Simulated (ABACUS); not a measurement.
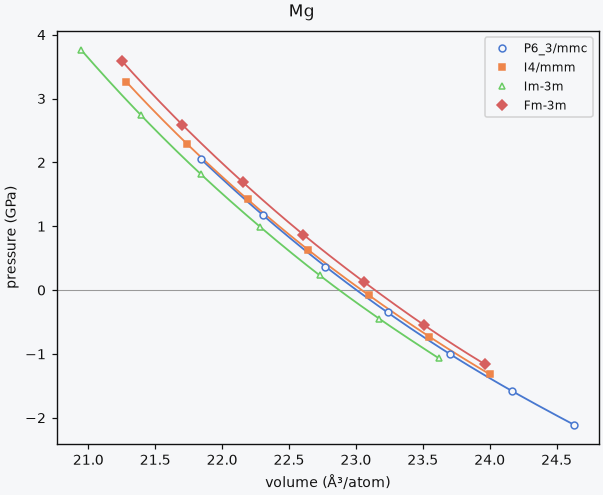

How it was computed, with ABACUS 3.10.1: DFT in plane waves or numerical atomic orbitals with pseudopotentials, no spin polarisation; energies at scaled volumes of the given cell, shape and fractions fixed, counted from the fit's minimum, third-order Birch-Murnaghan fit. Level: PBE.

- occupations: Fermi–Dirac
- smearing width: 0.05 eV
- potentials: PseudoDojo NC SR 0.4.1 PBE standard
- wave cutoff: 1143 eV
- density cutoff: 4572 eV

Caption: Pressure against volume, with one curve for each structure, for Mg.

Settings that differ: P6_3/mmc: k mesh 10×10×5; I4/mmm: k mesh 11×11×11; Im-3m: k mesh 11×11×11; Fm-3m: k mesh 10×10×10.

The fitted equilibrium volumes, smallest first, are Im-3m 22.879, I4/mmm 23.038, P6_3/mmc 23.039, Fm-3m 23.144 Å³/atom. The fitted bulk moduli, smallest first, are I4/mmm 35.2, Fm-3m 35.7, P6_3/mmc 35.8, Im-3m 35.8 GPa. For P6_3/mmc, the pressure falls from 2.05 GPa at volume 21.84 Å³/atom to −2.11 GPa at 24.63 Å³/atom, and changes sign near 23.01 Å³/atom. For I4/mmm, the pressure falls from 3.26 GPa at volume 21.29 Å³/atom to −1.32 GPa at 24.00 Å³/atom, and changes sign near 23.05 Å³/atom. For Im-3m, the pressure falls from 3.76 GPa at volume 20.95 Å³/atom to −1.07 GPa at 23.62 Å³/atom, and changes sign near 22.88 Å³/atom.

Note: the atomic fractions, and in a volume scan the shape, are frozen while scaling, which makes layered, chain and framework solids too stiff.

Time and hardware: 32 timed runs behind this (PBE equation of state) took 2.4 s to 1.9 min of wall time each (median 10 s), on 4 MPI ranks of various AMD EPYC and Intel Xeon processors. Launch command: `OMP_NUM_THREADS=1 mpirun -np 4 abacus > log`. The hosts were shared with other jobs.
